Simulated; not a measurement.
System: vacancy (removed F) in SiF₄.

The given structure:
```yaml
crystal:
  lattice:
    - [-2.89420, 2.89420, 2.89420]
    - [2.89420, -2.89420, 2.89420]
    - [2.89420, 2.89420, -2.89420]
  atoms:
    - { symbol: Si, position: [0.00000, 0.00000, 0.00000] }
    - { symbol: F, position: [0.00000, 0.68540, 0.00000] }
    - { symbol: F, position: [0.31460, 0.31460, 0.31460] }
    - { symbol: F, position: [0.00000, 0.00000, 0.68540] }
    - { symbol: F, position: [0.68540, 0.00000, 0.00000] }
```

Method: charge states of a point defect in a periodic supercell, each relaxed, energies over the elements' standard states with the Fermi level at the host's valence band top, point-charge and potential alignment terms added, no band filling term, levels over that top; plane waves with PAW datasets; energies extrapolated to zero smearing. Level: PBE, allowed.

- host atoms in supercell: 40
- wave cutoff: 420 eV
- k mesh: 2×2×2
- occupations: Gaussian
- smearing width: 0.01 eV
- k shift: (0.5, 0.5, 0.5) (mesh steps)
- start displacement: 0 Å
- defect kind: vacancy
- removed element: F
- added element: none
- defect place: (0, 0.6854, 0) (fraction of the host cell vector)
- host gap: 7.819 eV
- static dielectric xx yy zz: (2, 2, 2)

Predict the formation energy of each charge state against the Fermi level.

The stable charge changes at 4.21 eV (+1/0) above the valence band top. Of the charges run, the lowest is +1 at the valence band top, +1 at mid-gap and 0 at the conduction band bottom, 7.82 eV higher. With the Fermi level at mid-gap the formation energy is 5.5 eV against the elements' standard states.

```csv
charge,formation energy with the Fermi level at the valence band top (eV)
+1,1.62
0,5.83
```

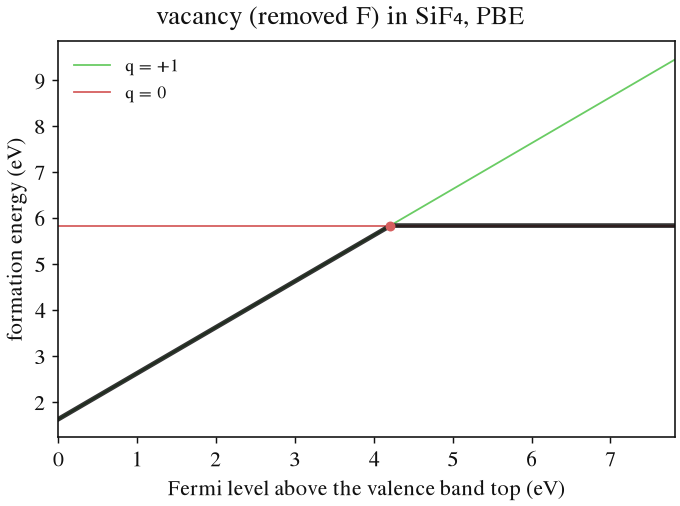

The thick line follows the lowest charge state; the axis spans the host's computed gap.

Keep in mind: charged cell in a neutralising background; coarse k mesh; potential alignment in doubt; small supercell; symmetry that the supercell leaves at the site kept.

Wall-clock times: PBE single point (40 atoms), 7.3 s on 4 threads of Intel Xeon Platinum 8488C (Sapphire Rapids); PBE relaxation (2 runs, 39 atoms), 74 s to 1.7 min each on 4 threads (processor not recorded). Launch command: `dft run input.yaml --threads 4 --pin off --max-ram 6144MiB --backend cpu --events-out ev --progress --plain --runs-dir out`. This isn't a like-for-like benchmark. Some machines were shared, and the program was a development build.
